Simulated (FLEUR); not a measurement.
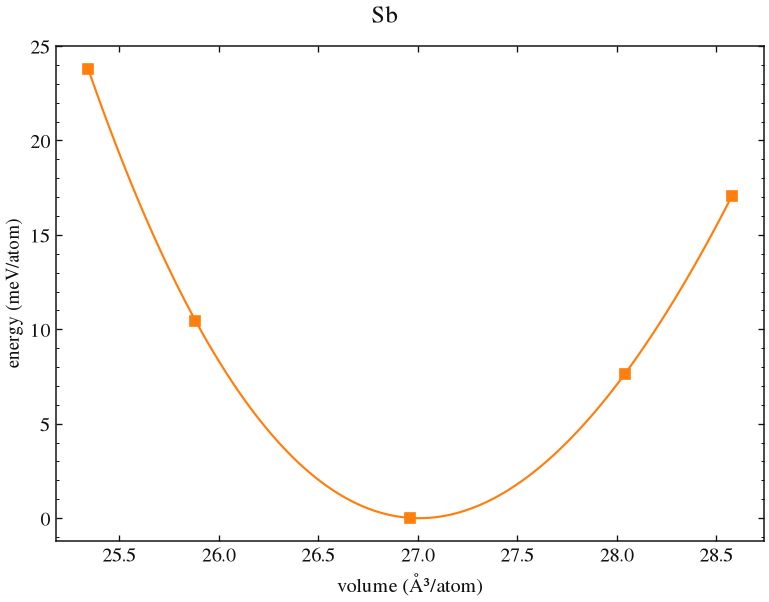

Plotted: energy against volume for Sb, space group I4/mmm (No. 139).

Cell as given: a = 3.511 Å, b = 3.511 Å, c = 3.511 Å, α = 126.63°, β = 126.63°, γ = 78.85°; 1 atom.

Calculation (FLEUR MaX-R8.1 (later development tree)): all-electron LAPW DFT, no spin polarisation; energies at scaled volumes of the given cell, shape and fractions fixed, counted from the fit's minimum, third-order Birch-Murnaghan fit. Level: SCAN.

k mesh 12×12×12; occupations Fermi–Dirac; smearing width 0.05 eV; potentials all electron; program settings basis FLAPW, kmax 4.1 1/bohr.

Give the fitted equation-of-state parameters.

Answer. A third-order Birch–Murnaghan fit gives V0 = 27.01 Å³/atom, B0 = 66.3 GPa and B′ = 4.5.

Caveats: the atomic fractions, and in a volume scan the shape, are frozen while scaling, which makes layered, chain and framework solids too stiff.
